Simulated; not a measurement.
# Energy of Ti₄O₅ along a shift of atoms along one path

System: Ti₄O₅ (9 atoms in the cell).
Method: DFT PBEsol, scalar-relativistic, plane waves, PAW, no spin polarisation.

The 6 runs differ only in the geometry, by a shift of atoms along one path in a fixed cell. The shift s is measured from run 4: O5 moves along the Cartesian direction (0.00, 0.00, 1.00). The structure derives from a Materials Project entry.

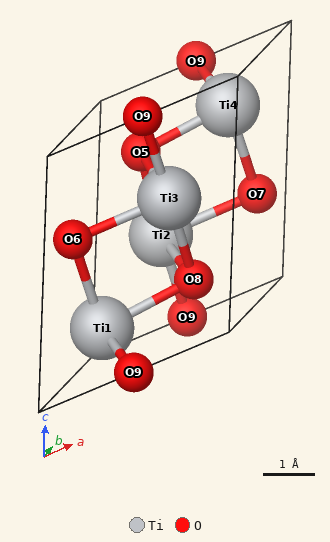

Figure 1. The structure of run 4 (ball-and-stick view of the cell of the calculation, set on other vectors, seen slightly off an axis; atoms are numbered from 1 in the order of the input). An atom can appear more than once, as a periodic image.

### Input of run 4
```yaml
crystal:
  lattice:
    - [-3.2719792173, 3.2719792173, 2.0615458143]
    - [3.2719792173, -3.2719792173, 2.0615458143]
    - [3.2719792173, 3.2719792173, -2.0615458143]
  atoms:
    - { symbol: Ti, position: [0.6070478066, 0.2153590664, 0.822406873] }
    - { symbol: Ti, position: [0.2153590664, 0.3929521934, 0.6083112598] }
    - { symbol: Ti, position: [0.7846409336, 0.6070478066, 0.3916887402] }
    - { symbol: Ti, position: [0.3929521934, 0.7846409336, 0.177593127] }
    - { symbol: O, position: [0.9323408668, 0.3318114524, 0.2156450296] }
    - { symbol: O, position: [0.3075578076, 0.091912778, 0.3994705856] }
    - { symbol: O, position: [0.6924421924, 0.908087222, 0.6005294144] }
    - { symbol: O, position: [0.091912778, 0.6924421924, 0.7843549704] }
    - { symbol: O, position: [0.5, 0.5, 0.0] }
basis:
  ecutwfc: 420
kpoints:
  mp_grid: { grid: [12, 12, 12] }
hamiltonian:
  xc: pbesol
scf:
  occupations: { method: gaussian, width: 0.15 }
output:
  forces: true
  stress: true
  eigenvalues: true
```

Command:
```bash
dft run input.yaml --threads 2 --pin off --max-ram 5120MiB --backend cpu --events-out ev --progress --plain --runs-dir out
```

Lattice vectors (Å) and fractional positions of run 4:
```
  -3.271979    3.271979    2.061546
   3.271979   -3.271979    2.061546
   3.271979    3.271979   -2.061546
Ti  0.607048  0.215359  0.822407
Ti  0.215359  0.392952  0.608311
Ti  0.784641  0.607048  0.391689
Ti  0.392952  0.784641  0.177593
O   0.932341  0.331811  0.215645
O   0.307558  0.091913  0.399471
O   0.692442  0.908087  0.600529
O   0.091913  0.692442  0.784355
O   0.500000  0.500000  0.000000
```

Run 2 differs from it as follows:
```diff
-    - { symbol: O, position: [0.9323408668, 0.3318114524, 0.2156450296] }
+    - { symbol: O, position: [0.8919100409, 0.2913806265, 0.2156450296] }
```

### Results, with one run withheld

```csv
run,shift s of O5 (Å),"free energy per atom, from the lowest run given (meV)",pressure (GPa),force along the path (eV/Å)
1,−0.3000,29.24,1.74,2.855
2,−0.1667,?,?,?
3,−0.0667,0.00,0.07,−0.427
4,0.0000,6.41,0.44,−1.314
5,0.0333,12.14,0.77,−1.789
6,0.0667,19.72,1.20,−2.300
```

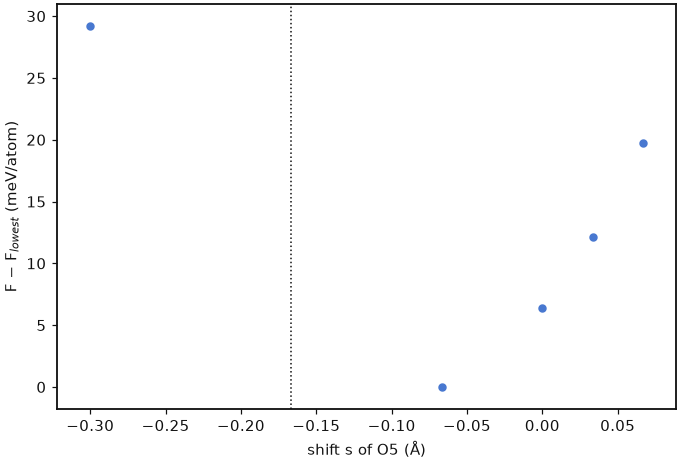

Figure 2. Free energy per atom of the runs given; the dotted line marks run 2.

Estimate the energy of run 2 from the others.

A cubic polynomial in the coordinate, fitted to the 5 runs given, misses them by at most 0.02 meV per atom. With x = s + 0.0533, it reads F = 0.74054 + 65.141 x + 760.8 x² + 115.45 x³ (meV per atom). At run 2 it gives 2.97 meV per atom, and the run itself gives 2.39. The slope of the fit gives a force −dF/ds of 0.927 eV/Å along the path (summed over the atoms that move), and the printed forces give 0.863 eV/Å. The fit has its minimum at s = −0.0965 Å. The fit misses that run by 0.58 meV per atom.

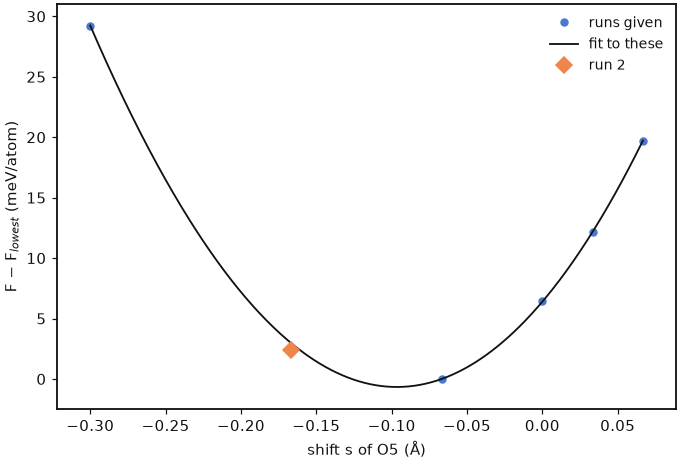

Figure 3. The fit and the withheld run.

### Output, shortened to warnings, some set-up lines, iterations and results (run 2)
```
Basis set: ecut = 420 eV, 1719 PW (Γ), exchange–correlation on 72×72×72 points (8 copies of the dense FFT grid, shifted against one another)
Symmetry: 1 space group operations
k-points: 868 of 1728 (time reversal used)
Initial density: superposition of atomic densities (neutral atoms: chi_scale 0, normalization atom), corrected by the library's trained network
[...]
SCF iter   1: F=—  HF=-12712.693133 eV  |F-HF|=—  |Δ(HF+E_count)|=         —  Δρ=1.69e-2  dr2=1.79e-1  ethr=1.77e-3  ⟨swp⟩=4.0  Hψ=151544  notcnv=0
SCF iter   2: F=—  HF=-12712.678760 eV  |F-HF|=—  |Δ(HF+E_count)|=   1.44e-2  Δρ=1.50e-2  dr2=1.26e-1  ethr=2.30e-4  ⟨swp⟩=2.1  Hψ=86749  notcnv=0  defer=1251
SCF iter   3: F=—  HF=-12712.641775 eV  |F-HF|=—  |Δ(HF+E_count)|=   3.70e-2  Δρ=8.27e-4  dr2=3.86e-4  ethr=1.62e-4  ⟨swp⟩=2.0  Hψ=66938  notcnv=0  defer=1251
SCF iter   4: F=—  HF=-12712.641880 eV  |F-HF|=—  |Δ(HF+E_count)|=   1.04e-4  Δρ=2.39e-4  dr2=4.30e-5  ethr=4.95e-7  ⟨swp⟩=2.2  Hψ=72569  notcnv=0  defer=1251
SCF iter   5: F=—  HF=-12712.641859 eV  |F-HF|=—  |Δ(HF+E_count)|=   2.03e-5  Δρ=4.88e-5  dr2=1.38e-6  ethr=5.51e-8  ⟨swp⟩=2.0  Hψ=71335  notcnv=0  defer=1251
SCF iter   6: F=—  HF=-12712.641860 eV  |F-HF|=—  |Δ(HF+E_count)|=   6.33e-7  Δρ=1.61e-5  dr2=1.78e-7  ethr=1.28e-10  ⟨swp⟩=12.3  Hψ=201016  notcnv=0
SCF iter   7: F=-12712.641860 eV  HF=-12712.641860 eV  |F-HF|=1.73e-9  |Δ(HF+E_count)|=   1.77e-8  Δρ=4.23e-6  dr2=1.14e-8  ethr=1.28e-10  ⟨swp⟩=5.4  Hψ=142813  notcnv=0
SCF 1 converged in 7 iterations: F = -12712.641860 eV  dr2 = 1.14e-8
SCF converged after 7 iterations
Free energy (F): -12712.641860 eV
Harris-Foulkes:  -12712.641860 eV  (|F-HF|=1.73e-9)
Internal energy: -12712.603224 eV  (E = F + TS)
E sigma→0 (E₀):  -12712.622542 eV
Entropy (-TS):   -0.038636 eV (-4.293 meV/atom)
Fermi energy:    15.652340 eV
--- Per-component energies (eV) ---
  E_band       = -489.483507
  E_kinetic    = 1981.803425
  E_local      = -4486.657918  (includes V_loc(G=0)·N_el)
  E_nonlocal   = 277.393970
  E_hartree    = 1781.381915
  E_xc         = -758.329121
  E_vxc        = -963.595710  (∫ρ·V_xc dr)
  E_paw        = -4852.816710  (= ΣΔE_a)
  E_vpaw       = -861.205588  (= ΣTr[D̂ρ^β])
  E_aug_tail   = 0.012735  (compensation charges beyond the density's cutoff)
  E_ewald      = -6656.125498
  E_core_change = 0.733977  (= ΣΔE_core)
  E_smearing   = -0.038636  (= −TS)
  E_closure    = 0.000000  (closes the sum)
  Σ components = -12712.641860   (vs F -12712.641860, Δ=0.00e0)
--- Forces (eV/Å), atoms counted from 1 ---
  atom   1  Ti     0.00202519    -0.00993923    -0.01710527
  atom   2  Ti    -0.00620901     0.00663184    -0.04453616
  atom   3  Ti     0.00798980     0.00390340    -0.07758713
  atom   4  Ti    -0.01235924    -0.00595076    -0.67515453
  atom   5  O      0.00880009     0.01240270     0.86312407
  atom   6  O     -0.00625705    -0.00163936    -0.01196882
  atom   7  O      0.01303599     0.00011883    -0.01203912
  atom   8  O     -0.00496299    -0.00862065    -0.00340103
  atom   9  O     -0.00206334     0.00309575    -0.02133262
  max |Σ_I F_I| component: 2.51e-6 eV/Å
--- Stress (GPa, compression-positive) ---
        0.028569       0.032580       0.163346
        0.032579       0.076388       0.014010
        0.163346       0.014010       0.524079
  P = ⅓ Tr σ = 0.2097 GPa (2.097 kbar)
```

Timing: 6 timed runs behind this (PBEsol single point; inputs of 9 atoms) needed 51 to 56 s of wall time each (median 55 s), on 2 threads of AMD EPYC 9R45 (Zen 5). The hosts were shared with other jobs. The program was a development build.
